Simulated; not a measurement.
# MgO2: single-point calculation

The run: single-point calculation of MgO2 (Pa-3, 12 atoms in the cell). Method and program: DFT PBE, scalar-relativistic, plane waves, PAW, no spin polarisation.

The structure comes from a database or a generator, so it may or may not be a known phase. Figures and captions count atoms from 1; the log counts them from 0 in places.

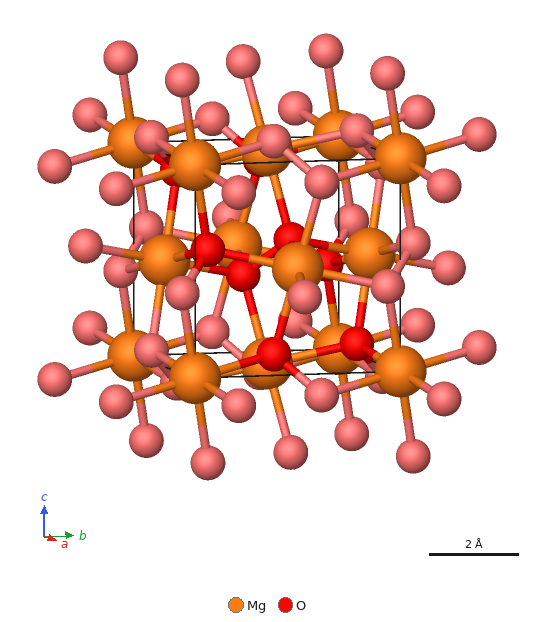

The structure as given in the input (ball-and-stick view of the cell of the calculation, seen slightly off an axis; neighbours outside the cell are drawn fainter). Near neighbours in the crystal (not all of them lie inside the picture): Mg has 6 O at 2.07 Å; O has 3 Mg at 2.07 Å and 1 O at 1.50 Å.

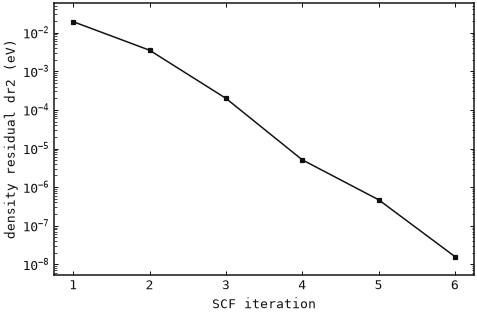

Convergence of the self-consistent field: density residual dr2 against the SCF iteration. The residual falls at every step.

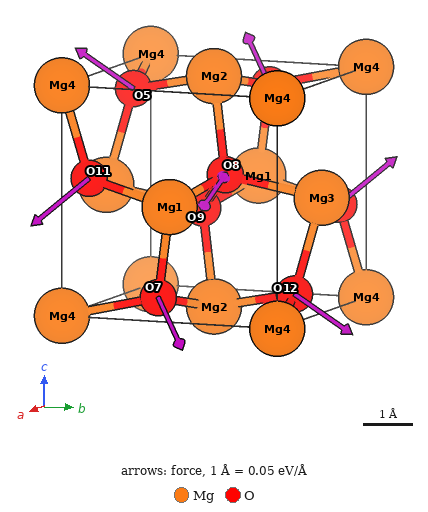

Forces on the atoms as pink arrows (ball-and-stick view of the cell of the calculation, seen slightly off an axis; atoms are numbered from 1 in the order of the input). The largest act on all 8 O atoms (0.08 eV/Å). The geometry is not a stationary point of this energy.

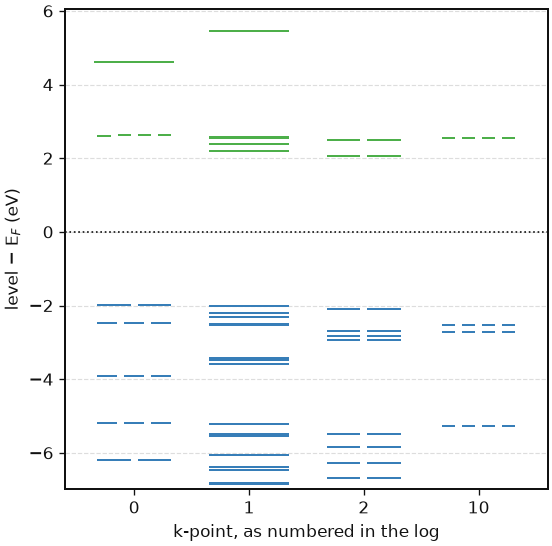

Kohn–Sham levels near the Fermi level (dotted) at the few k-points that the log prints; levels within 0.02 eV of each other stand side by side. Among these points the highest filled and lowest empty levels are 4.04 eV apart; the gap on the full mesh, 3.97 eV, has an edge at a point that isn't printed.

These pictures come from the run below.

### Input file
```yaml
crystal:
  lattice:
    - [4.82861233, 0.0, 0.0]
    - [0.0, 4.82861233, 0.0]
    - [0.0, 0.0, 4.82861233]
  atoms:
    - { symbol: Mg, position: [0.0, 0.5, 0.5] }
    - { symbol: Mg, position: [0.5, 0.5, 0.0] }
    - { symbol: Mg, position: [0.5, 0.0, 0.5] }
    - { symbol: Mg, position: [0.0, 0.0, 0.0] }
    - { symbol: O, position: [0.41057557, 0.08942443, 0.91057557] }
    - { symbol: O, position: [0.08942443, 0.91057557, 0.41057557] }
    - { symbol: O, position: [0.91057557, 0.41057557, 0.08942443] }
    - { symbol: O, position: [0.58942443, 0.58942443, 0.58942443] }
    - { symbol: O, position: [0.41057557, 0.41057557, 0.41057557] }
    - { symbol: O, position: [0.08942443, 0.58942443, 0.91057557] }
    - { symbol: O, position: [0.91057557, 0.08942443, 0.58942443] }
    - { symbol: O, position: [0.58942443, 0.91057557, 0.08942443] }
basis:
  ecutwfc: 420
kpoints:
  mp_grid: { grid: [4, 4, 4] }
hamiltonian:
  xc: pbe
scf:
  occupations: { method: gaussian, width: 0.1 }
  lower_state_search: "off"
output:
  forces: true
  stress: true
  eigenvalues: true
```

Launch command:
```bash
dft run input.yaml --threads 1 --pin off --max-ram 2560MiB --backend cpu --events-out ev --progress --plain --runs-dir out
```

### Log
```
Engine: dft, x86_64-unknown-linux-gnu
Pseudopotentials: kind: paw
Pseudopotential: Mg, paw, valence charge 10, recommended cutoff 420 eV (normal), Mg.paw
Pseudopotential: O, paw, valence charge 6, recommended cutoff 420 eV (normal), O.paw
Functional definition: PBE
  parameter kappa = 0.804
  parameter beta = 0.06672455060314922
  exchange = pbe_x(kappa = kappa, mu = beta*pi^2/3)
  correlation = pbe_c(beta = beta)
Crystal: 12 atoms, lattice volume = 112.581 Å³
Basis set: ecut = 420 eV, 2205 PW (Γ), exchange–correlation on 72×72×72 points (8 copies of the dense FFT grid, shifted against one another)
Bands: 56, of which v1, the nominal top of the filled ones, is band 44 counted from 1 (43 counted from 0)
Symmetry: 24 space group operations
Space group: Pa-3 (ITA 205), of the structure as read, at distance tolerance 4.8e-5 Å
k-points: 11 of 64
Non-local potential: Mg, projectors of the file, l = 0: 3, l = 1: 2, l = 2: 1
Non-local potential: O, projectors of the file, l = 0: 2, l = 1: 2, l = 2: 1
PAW form: soft (Blöchl's): semilocal exchange-correlation on the pseudo side does not see the compensation charge
PAW one-centre angular grid: Mg, 110 points (default); XC on 64 Gauss nodes
PAW one-centre angular grid: O, 110 points (default); XC on 64 Gauss nodes
Initial density: superposition of atomic densities (neutral atoms: chi_scale 0, normalization atom), corrected by the library's trained network
Initial wavefunctions: pseudopotential atomic-orbital guess
Functional: x = pbe(κ = 0.804, μ = 0.2195149727645171), c = pbe(β = 0.06672455060314922)
SCF iter   1: F=—  HF=-12235.000169 eV  |F-HF|=—  |Δ(HF+E_count)|=         —  Δρ=5.30e-3  dr2=1.92e-2  ethr=1.77e-3  ⟨swp⟩=5.9  Hψ=2499  notcnv=0  defer=8
preconditioner: auto → Resta (q_TF=auto, 2.619 Å⁻¹)  ε∞=3.7  [insulator: Δε(μ)=3.960 eV  Ē_g=15.898 eV  σ=0.100 eV  W_gap=1.00  n_scr=32 (ndim 8)  ℏωp=26.2 eV  f_vac=0.000  D(μ)=0.00/eV (n_scr^D=0)  ε∞_Penn≈3.7]
SCF iter   2: F=—  HF=-12234.999825 eV  |F-HF|=—  |Δ(HF+E_count)|=   3.44e-4  Δρ=2.30e-3  dr2=3.51e-3  ethr=2.18e-5  ⟨swp⟩=2.5  Hψ=897  notcnv=0  defer=15
SCF iter   3: F=—  HF=-12235.001534 eV  |F-HF|=—  |Δ(HF+E_count)|=   1.71e-3  Δρ=5.53e-4  dr2=1.99e-4  ethr=3.99e-6  ⟨swp⟩=2.0  Hψ=794  notcnv=0  defer=1
automatic band count: iteration 3 solves 53 bands in place of 56: the levels show a gap, and the empty bands left out lie too high to hold charge; the band table lists the bands solved (type scf.n_extra_bands for more)
SCF iter   4: F=—  HF=-12235.001749 eV  |F-HF|=—  |Δ(HF+E_count)|=   2.15e-4  Δρ=8.16e-5  dr2=5.09e-6  ethr=2.26e-7  ⟨swp⟩=2.0  Hψ=786  notcnv=0  defer=1
SCF iter   5: F=—  HF=-12235.001658 eV  |F-HF|=—  |Δ(HF+E_count)|=   9.10e-5  Δρ=2.65e-5  dr2=4.71e-7  ethr=5.78e-9  ⟨swp⟩=2.0  Hψ=1014  notcnv=0  defer=1
SCF iter   6: F=-12235.001659 eV  HF=-12235.001659 eV  |F-HF|=1.23e-8  |Δ(HF+E_count)|=   1.02e-6  Δρ=4.72e-6  dr2=1.59e-8  ethr=1.14e-10  ⟨swp⟩=9.5  Hψ=2481  notcnv=0
SCF 1 converged in 6 iterations: F = -12235.001659 eV  dr2 = 1.59e-8
  greatest PAW one-centre occupation: 1.000 electrons in one spin orbital (limit 2), on the Mg atom at site 3 (counted from 0), in its partial waves of l = 0
SCF converged after 6 iterations
Free energy (F): -12235.001659 eV
Harris-Foulkes:  -12235.001659 eV  (|F-HF|=1.23e-8)
Internal energy: -12235.001659 eV  (E = F + TS)
E sigma→0 (E₀):  -12235.001659 eV
Fermi energy:    9.046324 eV
--- Per-component energies (eV) ---
  E_band       = -1312.156886
  E_kinetic    = 1712.827078
  E_local      = -8020.090474  (includes V_loc(G=0)·N_el)
  E_nonlocal   = 766.564136
  E_hartree    = 2763.363801
  E_xc         = -710.232405
  E_vxc        = -908.104842  (∫ρ·V_xc dr)
  E_paw        = -2429.898666  (= ΣΔE_a)
  E_vpaw       = -390.104742  (= ΣTr[D̂ρ^β])
  E_aug_tail   = 0.019776  (compensation charges beyond the density's cutoff)
  E_ewald      = -6317.554906
  E_smearing   = -0.000000  (= −TS)
  E_closure    = -0.000000  (closes the sum)
  Σ components = -12235.001659   (vs F -12235.001659, Δ=0.00e0)
--- Forces (eV/Å), atoms counted from 1 ---
  atom   1  Mg     0.00000000    -0.00000000     0.00000000
  atom   2  Mg     0.00000000     0.00000000    -0.00000000
  atom   3  Mg     0.00000000    -0.00000000     0.00000000
  atom   4  Mg     0.00000000    -0.00000000    -0.00000000
  atom   5  O      0.04697675    -0.04697675     0.04697675
  atom   6  O     -0.04697675     0.04697675     0.04697675
  atom   7  O      0.04697675     0.04697675    -0.04697675
  atom   8  O     -0.04697675    -0.04697675    -0.04697675
  atom   9  O      0.04697675     0.04697675     0.04697675
  atom  10  O     -0.04697675    -0.04697675     0.04697675
  atom  11  O      0.04697675    -0.04697675    -0.04697675
  atom  12  O     -0.04697675     0.04697675    -0.04697675
  max |Σ_I F_I| component: 3.47e-17 eV/Å
--- Stress (GPa, compression-positive) ---
        5.580640       0.000000       0.000000
        0.000000       5.580640       0.000000
        0.000000       0.000000       5.580640
  P = ⅓ Tr σ = 5.5806 GPa (55.806 kbar)
--- Band table (eV; the first three rows and the last of 11) ---
  k-point 0: bands = ["-65.6254", "-65.6237", "-65.6237", "-65.6237", "-32.3981", "-32.3981", "-32.3981", "-32.3902", "-32.3855", "-32.3855", "-32.3855", "-32.3833", "-32.3833", "-32.3770", "-32.3770", "-32.3770", "-14.0465", "-13.2400", "-13.2400", "-13.2400", "-7.6678", "-7.6678", "-7.6678", "-7.2464", "1.1956", "1.5614", "1.5614", "1.5614", "1.9340", "1.9340", "1.9340", "2.8394", "2.8394", "3.8430", "3.8430", "3.8430", "5.1298", "5.1298", "5.1298", "6.5760", "6.5760", "6.5760", "7.0642", "7.0642", "11.6605", "11.6705", "11.6705", "11.6705", "13.6507", "18.0781", "18.0781", "18.0781", "18.8745"]
  k-point 1: bands = ["-65.6251", "-65.6239", "-65.6237", "-65.6237", "-32.3963", "-32.3963", "-32.3953", "-32.3900", "-32.3873", "-32.3858", "-32.3848", "-32.3843", "-32.3828", "-32.3804", "-32.3783", "-32.3782", "-13.9298", "-13.3588", "-13.2273", "-13.2272", "-7.6679", "-7.6653", "-7.6259", "-7.3295", "0.9436", "1.0105", "1.3346", "1.4379", "2.1946", "2.2288", "2.5847", "2.6649", "2.9947", "3.5023", "3.5450", "3.8298", "5.4589", "5.5737", "5.6151", "6.5209", "6.5439", "6.7284", "6.8551", "7.0442", "11.2504", "11.4418", "11.5900", "11.6119", "14.4890", "17.4194", "17.9504", "18.1188", "18.5411"]
  k-point 2: bands = ["-65.6245", "-65.6245", "-65.6237", "-65.6237", "-32.3921", "-32.3921", "-32.3918", "-32.3918", "-32.3882", "-32.3882", "-32.3863", "-32.3863", "-32.3812", "-32.3812", "-32.3808", "-32.3808", "-13.6454", "-13.6454", "-13.2144", "-13.2144", "-7.6650", "-7.6650", "-7.4982", "-7.4982", "0.7503", "0.7503", "1.2675", "1.2675", "2.3740", "2.3740", "2.7748", "2.7748", "3.1938", "3.1938", "3.5538", "3.5538", "6.1225", "6.1225", "6.2067", "6.2067", "6.3563", "6.3563", "6.9442", "6.9442", "11.1064", "11.1064", "11.5332", "11.5332", "15.9475", "15.9475", "17.8170", "17.8170", "19.0160"]
  k-point 10: bands = ["-65.6241", "-65.6241", "-65.6241", "-65.6241", "-32.4017", "-32.4017", "-32.4017", "-32.4017", "-32.3807", "-32.3807", "-32.3807", "-32.3807", "-32.3789", "-32.3789", "-32.3789", "-32.3789", "-13.3754", "-13.3754", "-13.3754", "-13.3754", "-7.7177", "-7.7177", "-7.7177", "-7.7177", "1.5626", "1.5626", "1.5626", "1.5626", "1.6841", "1.6841", "1.6841", "1.6841", "3.7736", "3.7736", "3.7736", "3.7736", "6.3384", "6.3384", "6.3384", "6.3384", "6.5096", "6.5096", "6.5096", "6.5096", "11.6006", "11.6006", "11.6006", "11.6006", "16.6219", "16.6219", "16.6219", "16.6219", "18.4858"]
```

### Key numbers

| quantity | value |
| --- | --- |
| outcome | converged |
| space group (tolerance 0.01 Å) | Pa-3 (205) |
| electrons treated | 88 |
| free energy | −12235.0017 eV |
| Fermi energy | 9.046 eV |
| gap on the k-point mesh | 3.97 eV |
| pressure | 5.58 GPa |
| largest force (length of the vector) | 0.081 eV/Å |
| hardware | 1 thread of Intel Xeon @ 2.50GHz (Skylake/Cascade Lake), 189 GiB of memory available, shared host |
| wall time | 14 s (CPU time 6.8 s; the host was busy) |
| peak memory | 0.39 GiB |

### Notes

The cell is under a pressure of 5.6 GPa at this level, so it is not at its volume of zero pressure.
